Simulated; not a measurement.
Read the following structure.

```
CELL_PARAMETERS angstrom
0.00000 3.63308 0.00000
0.00000 0.00000 4.15257
3.81279 0.00000 0.00000
ATOMIC_POSITIONS crystal
Si 0.00000 0.00086 0.42132
Ti 0.50000 0.00000 0.00000
Si 0.50000 0.50086 0.42132
Ti 0.00000 0.50000 0.00000
```

**What would you see if this were drawn?**

Formula: TiSi. Within 0.01 Å the space group is Cmm2 (No. 35), base-centred orthorhombic. Cell content 2 Ti, 2 Si; Z = 2.

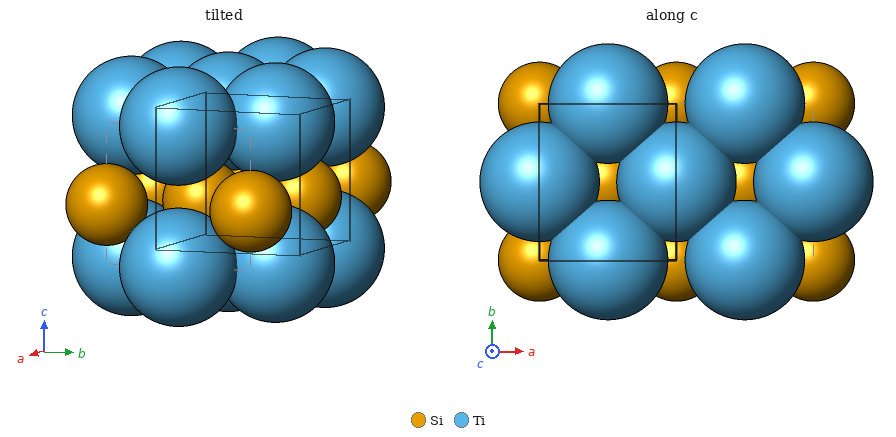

We look at a space-filling model of the crystal slightly off an axis and along the c axis. The solid box is one drawn cell (a repeat of the simulation cell), and 2×1×1 cells are shown.

The structure comes from a structure listed in the Materials Project. The cell was then strained or its atoms displaced on purpose. A calculation with the program used it as input.

At this level of theory the run's own cell isn't at rest (compressed, at 7 GPa and force components up to 2.8 eV/Å), so its distances can differ from those at equilibrium, the more so the softer the solid.

Cost: the r2SCAN single point behind this (2 atoms in its input) took 1.7 min of wall time on one thread of Intel Xeon at 2.7 GHz, with a peak memory of 1.4 GiB. The host was shared with other jobs. The program was a development build.
